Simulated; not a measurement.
# Cu (Cmcm): reference runs

Reference runs on Cu: the cell as given and a disturbed copy.

Program: an electronic-structure code. These are calculated values, not measurements. Logs are shortened: lines on timing, memory, paths and dates and some standing lists are left out, and cuts for length are marked.

## Step 1: Starting point

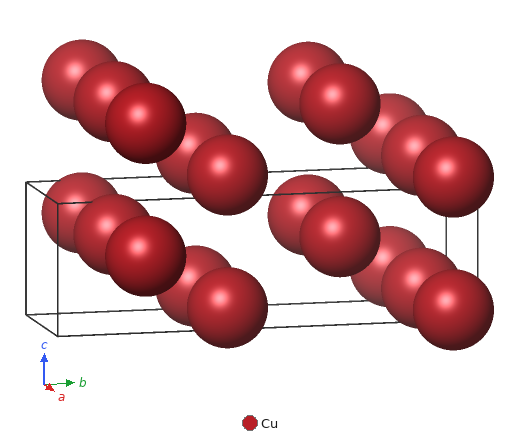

The structure, seen slightly off an axis (copper red).

This isn't the form of Cu at room conditions, which is fcc.

## Step 2: Single point, PBE

The input, input.yaml:

```yaml
crystal:
  lattice:
    - [1.21846369, -3.9763780104, 0.0]
    - [1.21846369, 3.9763780104, 0.0]
    - [0.0, 0.0, 2.4754955235]
  atoms:
    - { symbol: Cu, position: [0.86613335, 0.13386665, 0.75] }
    - { symbol: Cu, position: [0.13386665, 0.86613335, 0.25] }
kpoints:
  mp_grid: { grid: [11, 11, 11] }
scf:
  occupations: { method: fermi_dirac, width: 0.05 }
hamiltonian:
  xc: pbe
  pseudopotentials: { kind: all_electron, lapw: { basis_error: 0.001 } }
output:
  forces: true
  stress: true
  eigenvalues: true
  populations: true
```

Potentials or basis: all-electron LAPW, scalar-relativistic.

Launch:

```sh
> dft run input.yaml --threads 1 --pin off --max-ram 3072MiB --backend cpu --events-out ev --progress --plain --runs-dir out
```

Log:

```text
Warning: RAYON_NUM_THREADS=1 ignored (pool sized by the plan → 1); use --threads N
Cu: projections on atomic orbitals take those of the free atom 1s2 2s2 2p6 3s2 3p6 3d10 4s1, of charge +0.00 (hamiltonian.pseudopotentials.projection_atoms)
LAPW: plane waves up to 9.298 Å⁻¹, error target 1.0e-3 eV per atom; small_component_spin mean_spin; Cu in spheres of 1.218 Å, 19 of its electrons in bands, Dirac shells [] (how accurate: hamiltonian.pseudopotentials.lapw.basis_error, Limitations)
Engine: dft, aarch64-unknown-linux-gnu
Pseudopotentials: kind: all_electron
Pseudopotential: Cu, LAPW, valence charge 19, lapw/all_electron/scalar/gaussian/Cu, Koelling and Harmon's equation, gaussian nucleus
Functional definition: PBE
  parameter kappa = 0.804
  parameter beta = 0.06672455060314922
  exchange = pbe_x(kappa = kappa, mu = beta*pi^2/3)
  correlation = pbe_c(beta = beta)
Crystal: 2 atoms, lattice volume = 23.988 Å³
Basis set: ecut = 329.4105747828646 eV, 323 PW (Γ), FFT grids on a1+a2, a2, a3, exchange–correlation at level 2
Bands: 23, of which v1, the nominal top of the filled ones, is band 19 counted from 1 (18 counted from 0)
Symmetry: 8 space group operations
Space group: Cmcm (ITA 63), of the structure as read, at distance tolerance 2.9e-5 Å
k-points: 216 of 1331
Non-local potential: Cu, projectors of the file, none
Initial density: superposition of atomic densities (chi_scale 0.1, normalization cell)
Initial wavefunctions: plane waves of lowest kinetic energy (no species holds an atomic orbital)
Functional: x = pbe(κ = 0.804, μ = 0.2195149727645171), c = pbe(β = 0.06672455060314922)
iter 1 solved again at ethr=1.07e-3 eV; its pass at ethr=1.00e-1 eV (dr2=4.07e-1 eV) is discarded
SCF iter   1: F=—  HF=-90069.966566 eV  |F-HF|=—  |Δ(HF+E_count)|=         —  Δρ=5.44e-2  dr2=4.09e-1  ethr=1.07e-3  ⟨swp⟩=2.0  Hψ=34585  notcnv=0
preconditioner: auto → none  [metal: Δε(μ)=0.010 eV  Ē_g=9.588 eV  σ=0.050 eV  W_gap=0.05  n_scr=8 (ndim 8)  ℏωp=35.6 eV  f_vac=0.000  D(μ)=0.90/eV (n_scr^D=4)  sad-step TF]
SCF iter   2: F=—  HF=-90071.256074 eV  |F-HF|=—  |Δ(HF+E_count)|=    1.29e0  Δρ=2.54e-2  dr2=9.29e-2  ethr=1.07e-3  ⟨swp⟩=3.0  Hψ=17971  notcnv=0
iter 3 solved again at ethr=1.20e-5 eV; its pass at ethr=2.44e-4 eV (dr2=4.56e-3 eV) is discarded
SCF iter   3: F=—  HF=-90068.417305 eV  |F-HF|=—  |Δ(HF+E_count)|=    2.84e0  Δρ=3.85e-3  dr2=4.56e-3  ethr=1.20e-5  ⟨swp⟩=2.0  Hψ=27564  notcnv=0
SCF iter   4: F=—  HF=-90068.294602 eV  |F-HF|=—  |Δ(HF+E_count)|=   1.23e-1  Δρ=5.71e-3  dr2=4.74e-3  ethr=1.20e-5  ⟨swp⟩=3.0  Hψ=17326  notcnv=0
SCF iter   5: F=—  HF=-90068.283602 eV  |F-HF|=—  |Δ(HF+E_count)|=   1.10e-2  Δρ=9.69e-4  dr2=4.92e-4  ethr=1.20e-5  ⟨swp⟩=2.0  Hψ=14095  notcnv=0
SCF iter   6: F=—  HF=-90068.283402 eV  |F-HF|=—  |Δ(HF+E_count)|=   2.00e-4  Δρ=1.61e-4  dr2=4.11e-6  ethr=1.29e-6  ⟨swp⟩=2.0  Hψ=14099  notcnv=0
SCF iter   7: F=—  HF=-90068.283405 eV  |F-HF|=—  |Δ(HF+E_count)|=   3.54e-6  Δρ=3.55e-5  dr2=2.48e-7  ethr=1.08e-8  ⟨swp⟩=3.0  Hψ=14767  notcnv=0
SCF iter   8: F=—  HF=-90068.283404 eV  |F-HF|=—  |Δ(HF+E_count)|=   1.35e-6  Δρ=6.16e-6  dr2=9.08e-9  ethr=6.53e-10  ⟨swp⟩=2.9  Hψ=14553  notcnv=0
SCF iter   9: F=-90068.283404 eV  HF=-90068.283404 eV  |F-HF|=2.04e-10  |Δ(HF+E_count)|=   2.69e-8  Δρ=3.59e-7  dr2=2.33e-11  ethr=2.39e-11  ⟨swp⟩=2.4  Hψ=14216  notcnv=0
SCF 1 converged in 9 iterations: F = -90068.283404 eV  dr2 = 2.33e-11
SCF converged after 9 iterations
Free energy (F): -90068.283404 eV
Harris-Foulkes:  -90068.283404 eV  (|F-HF|=2.04e-10)
Internal energy: -90068.279201 eV  (E = F + TS)
E sigma→0 (E₀):  -90068.281302 eV
Entropy (-TS):   -0.004204 eV (-2.102 meV/atom)
Fermi energy:    16.301306 eV
--- Per-component energies (eV) ---
  E_band       = -737.533313
  E_kinetic    = 91619.045486
  E_xc         = -3681.546247
  E_electrostatic = -178005.778440  (all electrons and nuclei)
  E_smearing   = -0.004204  (= −TS)
  E_closure    = 0.000000  (closes the sum)
  E_atoms      = -90061.064913  (free atoms, spherical and without spin; not in F)
  Σ components = -90068.283404   (vs F -90068.283404, Δ=0.00e0)
  Basis errors (estimates in eV, not in F): energy 2.6e-4 per atom: plane waves 2.4e-4 (1.3e-4 summed), levels above the bands 2.0e-83, relativity 2.8e-8, radial functions 2.0e-5, core shells 1.1e-10; eigenvalues (radial functions only) 3.6e-7; not estimated: angular momenta, meshes, grids; target (lapw.basis_error) 1.0e-3; muffin-tin radii Cu 1.218 Å
--- Forces (eV/Å), atoms counted from 1 ---
  atom   1  Cu     0.00000000    -0.04809185    -0.00000000
  atom   2  Cu     0.00000000     0.04809185     0.00000000
  max |Σ_I F_I| component: 0.00e0 eV/Å
--- Stress (GPa, compression-positive) ---
        6.583875       0.000000       0.000000
        0.000000       6.065596       0.000000
        0.000000       0.000000       7.124598
  P = ⅓ Tr σ = 6.5914 GPa (65.914 kbar)
--- Band table (eV; the first three rows and the last of 216) ---
  k-point 0: bands = ["-96.3012", "-96.2828", "-53.7406", "-53.6509", "-53.6172", "-53.6138", "-53.6047", "-53.5912", "6.9847", "11.3134", "12.0885", "12.5736", "13.2861", "13.5499", "13.9780", "14.2891", "14.4846", "14.6250", "14.8802", "16.1848", "21.0775", "31.0046", "34.6549"]
  k-point 1: bands = ["-96.3003", "-96.2826", "-53.7375", "-53.6567", "-53.6211", "-53.6191", "-53.6039", "-53.5910", "7.1992", "11.4391", "12.1150", "12.5990", "13.2361", "13.5941", "13.9589", "14.2053", "14.4051", "14.5239", "14.6043", "16.8963", "21.1482", "28.8339", "34.9205"]
  k-point 2: bands = ["-96.2976", "-96.2821", "-53.7287", "-53.6720", "-53.6408", "-53.6248", "-53.6018", "-53.5904", "7.8287", "11.7668", "12.1848", "12.6323", "13.1120", "13.5951", "13.8936", "13.9663", "14.0358", "14.5668", "14.5753", "18.2079", "21.3809", "25.4895", "34.4274"]
  k-point 215: bands = ["-96.2850", "-96.2845", "-53.7409", "-53.7396", "-53.6450", "-53.6430", "-53.5936", "-53.5898", "11.1685", "11.2728", "12.6151", "12.7569", "13.8356", "13.8535", "14.2654", "14.4068", "14.4203", "14.7704", "14.9053", "15.6057", "20.0798", "20.5393", "33.3078"]
--- Löwdin populations: 2 sites ---
  site symbol       q [e]
     0     Cu     28.8448
     1     Cu     28.8448
  spilling = 0.005353 (of n_electrons = 58.000000)
```

Run time: 52 s. Hardware: 1 thread of Arm Neoverse V1, shared host; peak memory 0.6 GiB.

What came out:

| Item | Value |
| --- | --- |
| Free energy | -90068.2834 eV |
| Pressure | 6.6 GPa |
| Largest force | 0.048 eV/Å |
| Band gap on the k mesh | none (metal or under the smearing width) |

Forces in eV/Å, atoms in the order of the input:
```
Cu   0.000 -0.048  0.000
Cu   0.000  0.048  0.000
```

Levels at points of the mesh, in eV from the Fermi level:
```tsv
k point	band 16	band 17	band 18	band 19	band 20	band 21	band 22	band 23
(0.00, 0.00, 0.00)	-2.01	-1.82	-1.68	-1.42	-0.12	4.78	14.70	18.35
```

## Step 3: Single point, PBE (atoms moved at random, drawn with an rms of 0.05 Å)

input.yaml: that of step 2 with these lines changed.

```diff
@@ -6,4 +6,4 @@
   atoms:
-    - { symbol: Cu, position: [0.86613335, 0.13386665, 0.75] }
-    - { symbol: Cu, position: [0.13386665, 0.86613335, 0.25] }
+    - { symbol: Cu, position: [0.871119, 0.133307, 0.739922] }
+    - { symbol: Cu, position: [0.135042, 0.885184, 0.246958] }
 kpoints:
```

Potentials or basis: all-electron LAPW, scalar-relativistic.

Launch:

```sh
> dft run input.yaml --threads 1 --pin off --max-ram 3072MiB --backend cpu --events-out ev --progress --plain --runs-dir out
```

It took 2.8 min on 1 thread of Arm Neoverse V1, shared host; peak memory 1.4 GiB.

It converged, with:

```
Free energy            : -90068.2505 eV
Pressure               : 6.7 GPa
Largest force          : 0.754 eV/Å
Band gap on the k mesh : none (metal or under the smearing width)
```

Forces on the atoms (eV/Å):
```
Cu   0.006  0.752  0.055
Cu  -0.006 -0.752 -0.055
```

Stress tensor (GPa, compression positive):
```
 4.50 -0.54  0.00
-0.54  8.13  0.17
 0.00  0.17  7.50
```

Levels at points of the mesh, in eV from the Fermi level:
```csv
k point,band 16,band 17,band 18,band 19,band 20,band 21,band 22,band 23
"(0.00, 0.00, 0.00)",-2.10,-1.75,-1.70,-1.37,-0.19,4.85,14.73,18.62
```
